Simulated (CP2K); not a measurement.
## Energy of CrTe$_{2}$ along an even scaling of the cell

System: CrTe$_{2}$ (3 atoms in the cell).
Method: Kohn-Sham DFT of a periodic cell, PBEsol, GTH-PBE with UZH-TZVP basis (short-range sets on d metals), spin-polarised (CP2K 2026.2).

The 6 runs differ only in the geometry, by an even scaling of the cell at fixed fractional positions. The structure derives from a Materials Project entry.

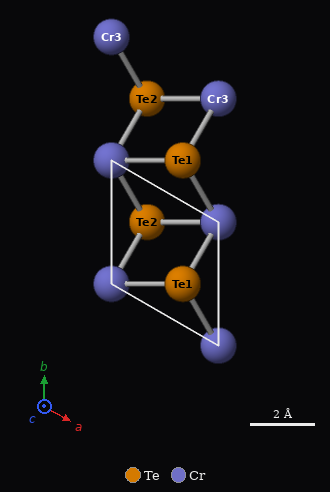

Figure 1. The structure of run 4 (ball-and-stick view of the cell of the calculation, repeated 1 × 2 × 1, along the c axis; atoms are numbered from 1 in the order of the input). An atom can appear more than once, as a periodic image.

### Input of run 4
```
&GLOBAL
  PROJECT crte2_eos
  RUN_TYPE ENERGY_FORCE
  PRINT_LEVEL LOW
&END GLOBAL
&FORCE_EVAL
  METHOD QS
  STRESS_TENSOR ANALYTICAL
  &DFT
    BASIS_SET_FILE_NAME BASIS_MOLOPT_UZH
    BASIS_SET_FILE_NAME BASIS_MOLOPT_UCL
    POTENTIAL_FILE_NAME POTENTIAL_UZH
    UKS T
    MULTIPLICITY 5
    WFN_RESTART_FILE_NAME previous-RESTART.kp
    &MGRID
      CUTOFF 500
      REL_CUTOFF 60
      NGRIDS 4
    &END MGRID
    &QS
      METHOD GPW
      EPS_DEFAULT 1.0E-10
    &END QS
    &KPOINTS
      SCHEME MONKHORST-PACK 8 8 5
      GAMMA_CENTERED T
      SYMMETRY T
      SYMMETRY_BACKEND SPGLIB
    &END KPOINTS
    &SCF
      SCF_GUESS RESTART
      EPS_SCF 1.0E-6
      MAX_SCF 150
      ADDED_MOS 15 19
      CHOLESKY OFF
      EPS_EIGVAL 1.0E-7
      &DIAGONALIZATION ON
        ALGORITHM STANDARD
      &END DIAGONALIZATION
      &MIXING ON
        METHOD PULAY_MIXING
        ALPHA 0.4
        BETA 1.5
        NBUFFER 6
      &END MIXING
      &SMEAR ON
        METHOD FERMI_DIRAC
        ELECTRONIC_TEMPERATURE [K] 580.226
      &END SMEAR
    &END SCF
    &XC
      &XC_FUNCTIONAL
        &PBE
          PARAMETRIZATION PBESOL
        &END PBE
      &END XC_FUNCTIONAL
    &END XC
    &PRINT
      &KPOINTS ON
      &END KPOINTS
      &MULLIKEN ON
      &END MULLIKEN
      &MO ON
        ENERGIES T
        OCCUPATION_NUMBERS T
        &EACH
          QS_SCF 0
        &END EACH
        ADD_LAST NUMERIC
      &END MO
    &END PRINT
  &END DFT
  &SUBSYS
    &CELL
      A 3.8888448363 0.0000000000 0.0000000000
      B -1.9444224182 3.3678384197 0.0000000000
      C 0.0000000000 0.0000000000 6.2406110525
      PERIODIC XYZ
    &END CELL
    &COORD
      SCALED
      Te  0.6666666667 0.3333333333 0.7478754700
      Te  0.3333333333 0.6666666667 0.2521245300
      Cr  0.0000000000 0.0000000000 0.5000000000
    &END COORD
    &KIND Te
      BASIS_SET TZVP-MOLOPT-PBE-GTH-q6
      POTENTIAL GTH-PBE-q6
    &END KIND
    &KIND Cr
      BASIS_SET TZVP-MOLOPT-SR-GTH-q14
      POTENTIAL GTH-PBE-q14
      POTENTIAL_FILE_NAME GTH_POTENTIALS
      MAGNETIZATION 3.0
    &END KIND
    &PRINT
      &ATOMIC_COORDINATES ON
      &END ATOMIC_COORDINATES
      &CELL ON
      &END CELL
    &END PRINT
  &END SUBSYS
  &PRINT
    &FORCES ON
    &END FORCES
    &STRESS_TENSOR ON
    &END STRESS_TENSOR
  &END PRINT
&END FORCE_EVAL
```

Command:
```bash
OMP_NUM_THREADS=1 cp2k.psmp -i crte2_eos.inp -o crte2_eos.out
```

Lattice vectors (Å) and fractional positions of run 4:
```
   3.888845    0.000000    0.000000
  -1.944422    3.367838    0.000000
   0.000000    0.000000    6.240611
Te  0.666667  0.333333  0.747875
Te  0.333333  0.666667  0.252125
Cr  0.000000  0.000000  0.500000
```

Run 5 differs from it as follows:
```diff
-      A 3.8888448363 0.0000000000 0.0000000000
-      B -1.9444224182 3.3678384197 0.0000000000
-      C 0.0000000000 0.0000000000 6.2406110525
+      A 3.9140977831 0.0000000000 0.0000000000
+      B -1.9570488916 3.3897081131 0.0000000000
+      C 0.0000000000 0.0000000000 6.2811356364
```

### Results, with one run withheld

```csv
run,volume per atom (Å³),"free energy per atom, from the lowest run given (meV)",pressure (GPa)
1,25.108,5.68,2.39
2,25.642,0.60,0.87
3,26.176,0.00,−0.49
4,27.244,11.16,−2.77
5,27.779,?,?
6,28.313,35.94,−4.59
```

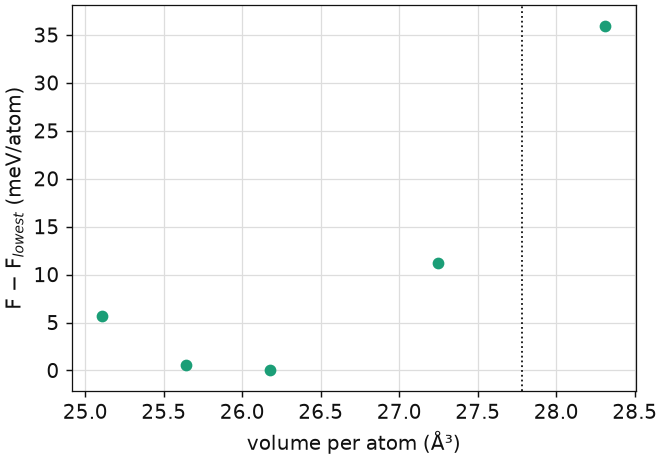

Figure 2. Free energy per atom of the runs given; the dotted line marks run 5.

What should run 5 give?

A cubic polynomial in V^(−2/3) (the Birch–Murnaghan form), fitted to the 5 runs given, misses them by at most 0.04 meV per atom. With x = V^(−2/3) − 0.11263 Å⁻², it reads F = 1.4683 − 2490.6 x + 8.8872e+05 x² − 1.4863e+05 x³ (meV per atom). At run 5 it gives 22.01 meV per atom, and the run itself gives 22.05. The slope of the fit gives a pressure −dF/dV of −3.73 GPa there, and the run prints −3.73 GPa. The fit has its minimum at 25.969 Å³ per atom, where V d²F/dV² gives 63.3 GPa. Cell shape and fractional positions are held, so this is the stiffness under even scaling; the relaxed bulk modulus wasn't computed and can be far lower in a crystal of layers, chains or molecules like this one.

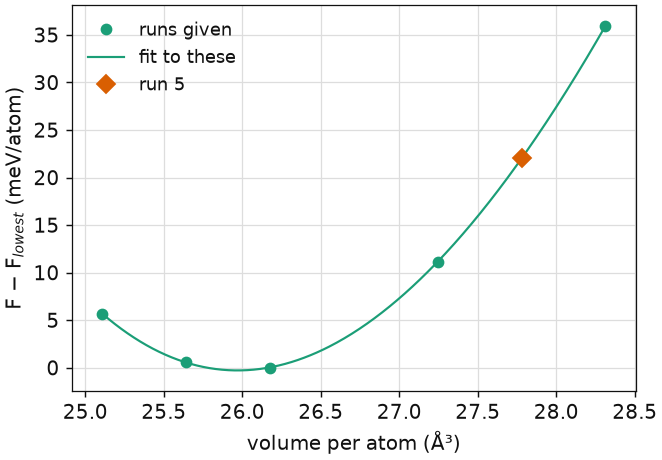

Figure 3. The fit and the withheld run.

### Some lines of the output (run 5)
```
[...]
 CELL| Volume [angstrom^3]:                                            83.335903
 CELL_REF| Volume [angstrom^3]:                                        83.335903
                        Smear method:                                FERMI_DIRAC
  Step     Update method      Time    Convergence         Total energy    Change
  Fermi energy:                                                 0.18841166812414
  Total energy:                                              -103.02924313372408
  Total energy (extrapolated to T->0):                       -103.02901010814993
 MO| E(Fermi):            0.188412 a.u.          5.126942 eV
```

Cost: 6 timed runs behind this (PBEsol single point; inputs of 3 atoms) took 66 s to 2.1 min of wall time each (median 86 s), on one thread of Arm Neoverse V1. The hosts were shared, so the times are rough.
